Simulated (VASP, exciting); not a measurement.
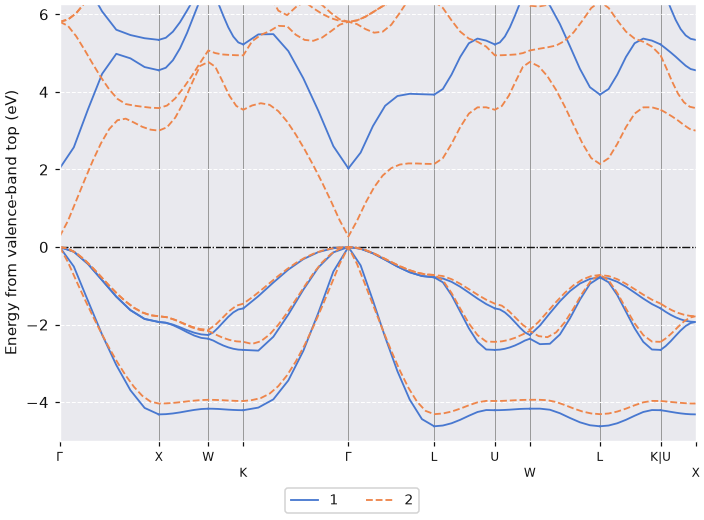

Band structures of zincblende CdSe, space group F-43m (No. 216), 2 atoms in the primitive cell (cubic a = 6.141 Å), by two methods on the same cell. Each is counted from its own valence-band top.

### Which curve is which? The methods: PBEsol0 (VASP), LDA (exciting).

1 is PBEsol0 (VASP); 2 is LDA (exciting). PBEsol0 (VASP) gives a gap of 2.03 eV along the path and LDA (exciting) gives a gap of 0.27 eV along the path.

Settings. PBEsol0 (VASP): VASP PAW PBE potentials, release 64 (Cd, Se), no spin polarisation, no spin-orbit coupling, 4×4×4 k mesh, 520 eV cutoff, Fermi-Dirac smearing of 0.05 eV (VASP 6.6.1). LDA (exciting): all-electron LAPW+lo, shipped species files, valence relativity iora*, no spin polarisation, no spin-orbit coupling, 8×8×8 k mesh, Fermi-Dirac smearing of 0.05 eV (exciting).

The two runs differ in program as well. Spin-orbit coupling is left out, which matters for Se. The usual form of CdSe is wurtzite, though both occur. LDA, GGA and most meta-GGA functionals understate gaps. PBEsol0 (VASP): the k mesh is coarse, so the values aren't converged, least of all with exact exchange. PBEsol0 (VASP): the PAW data sets were made with another functional.
